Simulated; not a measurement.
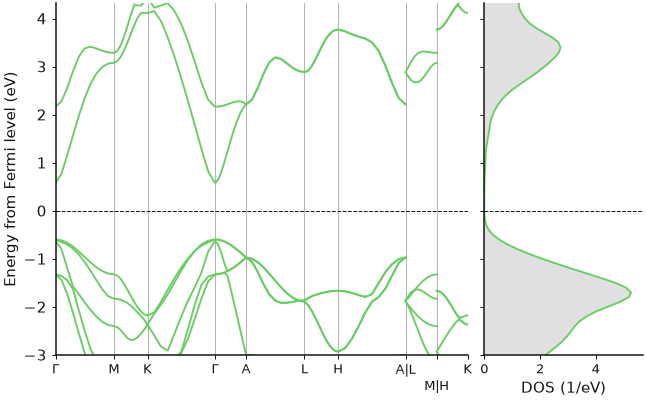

Band structure and density of states. Energies are counted from the Fermi level. The DOS curve is built from the levels of the k mesh with Gaussians 0.55 eV wide, which also blur the band edges; ripples of that width can come from the mesh.

Which system does the plot belong to?
A. TlBiSe2, space group R-3m, 4 atoms in the primitive cell (a = 4.282 Å, c = 22.755 Å (hexagonal axes)); LDA
B. CaCl2, space group Pnnm, 6 atoms in the cell (a = 6.24 Å, b = 6.43 Å, c = 4.20 Å, α = 90.00°, β = 90.00°, γ = 90.00°); LDA
C. wurtzite CdS, space group P6_3mc (No. 186), 4 atoms in the cell, relaxed with r2SCAN (a = 4.165 Å, c = 6.766 Å (hexagonal axes)); PBE

C. A semiconductor. The gap along this path is 1.17 eV and direct: both edges lie at Γ. Two bands meet at the valence-band top at Γ: it is doubly degenerate (spin aside). The next level lies only 0.04 eV lower. The top valence band spans 1.6 eV and the lowest conduction band 3.7 eV. A hexagonal (primitive) lattice: the path Γ–M–K–Γ–A–L–H–A|L–M|H–K runs through the special points of its Brillouin zone.

PBE, built-in PAW set, no spin polarisation, no spin-orbit coupling, 12×12×4 k mesh, 420 eV cutoff, Fermi-Dirac smearing of 0.02 eV.

LDA, GGA and most meta-GGA functionals understate gaps.

Wall-clock times: PBE band structure (4 atoms), 26 s; LDA band structure (2 runs, 4 to 6 atoms), 27 to 69 s each. They ran on 2 threads of Intel Xeon Platinum 8375C (Ice Lake) or Intel Xeon at 2.5 GHz (Skylake/Cascade Lake), where recorded. The times give a sense of scale, and aren't a controlled comparison. Some hosts were shared, so the times are rough. The program was a development build.
